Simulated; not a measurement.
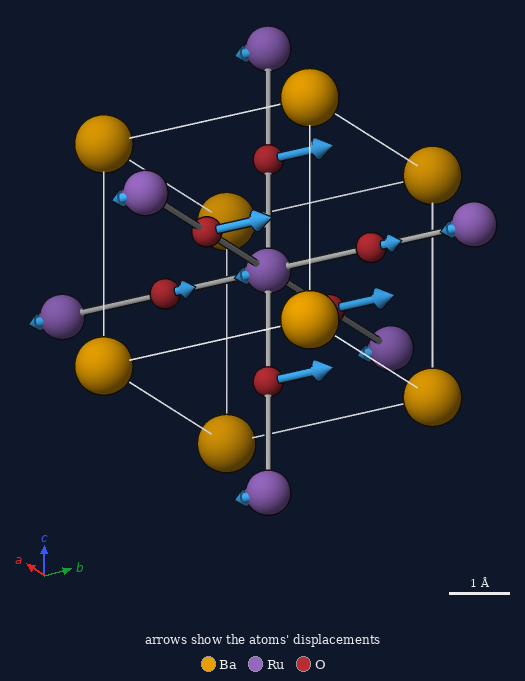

Lattice vibrations of crystalline BaRuO3, space group Pm-3m (No. 221), at the zone centre. The optical levels lie at 131 (×3), 211 (×3), 213 (×3), 459 (×3) cm⁻¹. One mode is drawn. The blue arrows give the relative displacements of the atoms. A ball-and-stick model of the cell of the calculation, seen from a free direction. Only the shorter bonds are drawn.

The calculation used an electronic-structure code, DFT PBE, scalar-relativistic, plane waves, PAW. Settings: plane-wave cutoff 420 eV; k-point mesh 10 × 10 × 10; occupations gaussian; smearing width 0.2 eV; collinear spin.

The frequencies depend somewhat on the k-mesh and the smearing.

Which of these frequencies is the drawn mode's?

The level at 211 cm⁻¹. This is the T₁u mode (triply degenerate; one member of the set is drawn), optical level 2 of 4, counted from below, infrared-active by symmetry. The Ba atoms hardly move; the kinetic energy is shared as O 75 %, Ru 25 %. In this calculation the crystal has no gap, so free carriers would screen its infrared response.

The PBE phonon run behind this took 26 min of wall time on one thread of Intel Xeon 6975P-C (Granite Rapids), with a peak memory of 1.9 GiB. Launch command: `dft run input.yaml --threads 1 --pin off --max-ram 2560MiB --backend cpu --events-out ev --progress --plain --runs-dir out`. The host was shared with other jobs. The program was a development build.
